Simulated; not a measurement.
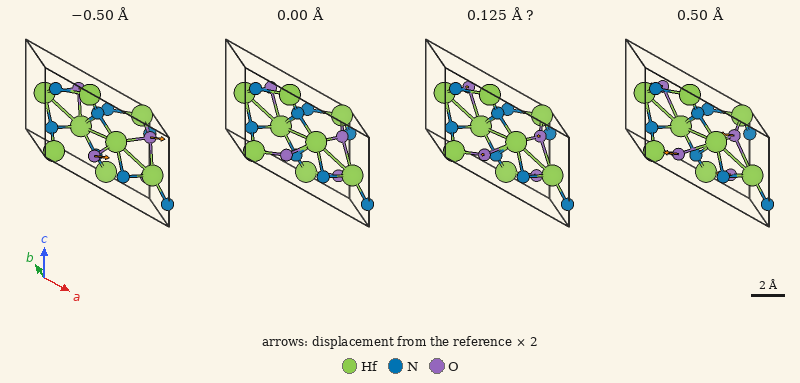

Crystalline Hf2N2O (Cc): the whole O sublattice is shifted rigidly, towards the nearest copy of atom 2 (Hf) at 2.054 Å, all else fixed. A ball-and-stick model of the conventional cell (2 times the calculation's cell), seen slightly off an axis. Orange arrows: displacements from the reference. Lengths and directions refer to the drawn axes.

All numbers below come from an electronic-structure code, DFT PBEsol, scalar-relativistic, plane waves, PAW. Settings: plane-wave cutoff 420 eV; k-point mesh 6 × 6 × 6; occupations gaussian; smearing width 0.05 eV; no spin polarisation. Energies (free energies at the smearing named) are counted from the relaxed crystal.

```json
{"displacement (Å)": "−0.500", "E − E(ref) (eV/cell)": "3.15"}
{"displacement (Å)": "−0.250", "E − E(ref) (eV/cell)": "0.70"}
{"displacement (Å)": "0.000", "E − E(ref) (eV/cell)": "0.00"}
{"displacement (Å)": "0.125", "E − E(ref) (eV/cell)": "?"}
{"displacement (Å)": "0.375", "E − E(ref) (eV/cell)": "2.27"}
{"displacement (Å)": "0.500", "E − E(ref) (eV/cell)": "4.79"}
```

**Estimate the missing energy from the other rows, and compare with the calculation.**

A straight line between the two neighbours gives 0.76 eV/cell. A cubic through the four nearest rows (−0.250, 0.000, 0.375, 0.500) gives, with Lagrange weights, (−0.1000)(0.70) + (0.7500)(0.00) + (0.6000)(2.27) + (−0.2500)(4.79) = 0.09 eV/cell. The calculation gives 0.19 eV/cell, so the cubic is 0.10 eV/cell too low and the straight line 0.57 eV/cell too high, as the curve bends upwards here.

The whole profile:

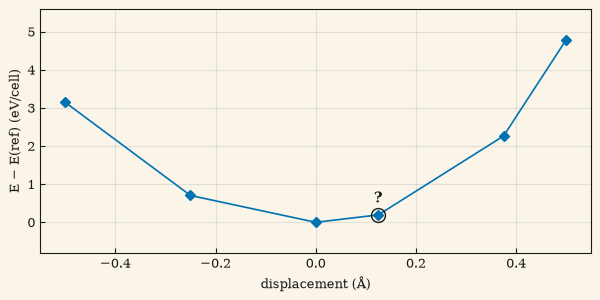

Run times: 6 of the runs behind this (PBEsol single point; inputs of 10 atoms) needed 23 to 50 s of wall time each (median 35 s), on 2 threads of Intel Xeon 6975P-C (Granite Rapids). Launch command: `dft run input.yaml --threads 2 --pin off --max-ram 5120MiB --backend cpu --events-out ev --progress --plain --runs-dir out`. The hosts were shared, and the program was a development build.
